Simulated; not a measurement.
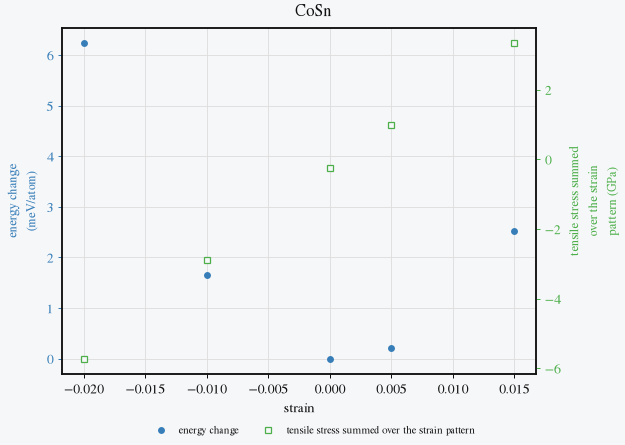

Figure. Energy change and tensile stress summed over the strain pattern against strain for CoSn, space group P6/mmm (No. 191).

The energy change is 6.23 meV/atom at strain −0.020 and 2.53 meV/atom at 0.015; the lowest computed point is at strain 0.000 (0.00 meV/atom), and no other minimum shows. The tensile stress summed over the strain pattern rises from −5.721 GPa at strain −0.020 to 3.328 GPa at 0.015, and changes sign near 0.001.

Calculation: homogeneous strain of a crystal along one Voigt pattern with engineering shear, fractional coordinates fixed, by plane-wave density functional theory with PAW datasets, free energies less that of the undisturbed cell; scalar-relativistic. Level: PBE, no spin polarisation.

```tsv
setting	value
wave cutoff	420 eV
k mesh	12×12×12
occupations	Gaussian
smearing width	0.15 eV
k shift	(0, 0, 0) (mesh steps)
start	relaxed
strain pattern	(0, 0, 1, 0, 0, 0) (xx yy zz yz xz xy with engineering shear)
```

The given structure:
```xyz
6
Lattice="5.2966 0.0000 0.0000 -2.6483 4.5870 0.0000 0.0000 0.0000 4.2303" Properties=species:S:1:pos:R:3 pbc="T T T"
Co   -1.3241    2.2935    0.0000
Co    1.3241    2.2935    0.0000
Co    2.6483    0.0000    0.0000
Sn    2.6483    1.5290    2.1151
Sn    0.0000    3.0580    2.1151
Sn    0.0000    0.0000    0.0000
```

Limits of the calculation: no spin polarisation, a magnetic state may lie lower.

Time and hardware: 5 of the runs behind this (PBE single point; inputs of 6 atoms) needed 84 to 94 s of wall time each (median 88 s), on one thread of Intel Xeon at 2.5 GHz (Skylake/Cascade Lake). Launch command: `dft run input.yaml --threads 1 --pin off --max-ram 2560MiB --backend cpu --events-out ev --progress --plain --runs-dir out`. The hosts were shared with other jobs. The program was a development build.
